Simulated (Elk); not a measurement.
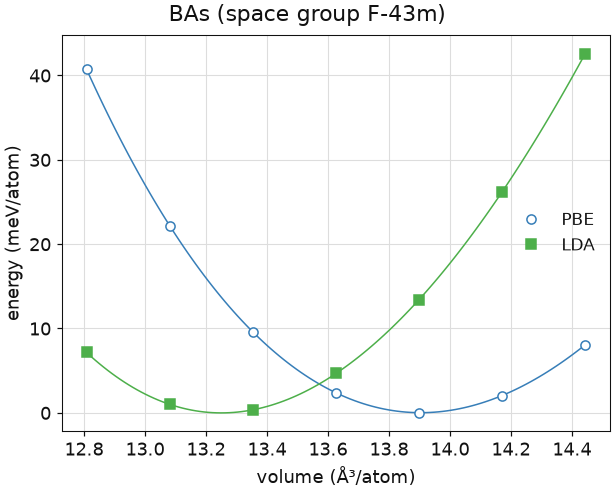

The plot gives the computed energy against volume, with one curve for each functional, for BAs (space group F-43m).

Method: all-electron LAPW DFT, no spin polarisation; energies at scaled volumes of the given cell, shape and fractions fixed, counted from the fit's minimum, third-order Birch-Murnaghan fit (Elk 11.2.3 (patched build)). All runs: no spin polarisation.

- k mesh: 10×10×10
- occupations: Fermi–Dirac
- smearing width: 0.05 eV
- potentials: APW+lo converged

The numbers behind the figure:

PBE:
| volume (Å³/atom) | energy (meV/atom) |
| --- | --- |
| 12.81 | 40.72 |
| 13.08 | 22.18 |
| 13.35 | 9.58 |
| 13.63 | 2.36 |
| 13.90 | 0.00 |
| 14.17 | 2.04 |
| 14.44 | 8.04 |

LDA:
| volume (Å³/atom) | energy (meV/atom) |
| --- | --- |
| 12.81 | 7.16 |
| 13.08 | 1.02 |
| 13.35 | 0.36 |
| 13.63 | 4.66 |
| 13.90 | 13.42 |
| 14.17 | 26.19 |
| 14.44 | 42.58 |

Wall times with 2 atoms in the input: LDA equation of state, 14 min on 4 threads of Arm Neoverse V2; PBE single point, 19 min on 4 threads of Arm Neoverse V1. Launch command: `OMP_NUM_THREADS=4 elk`. Each time covers all that its run computed. The hosts were shared with other jobs.
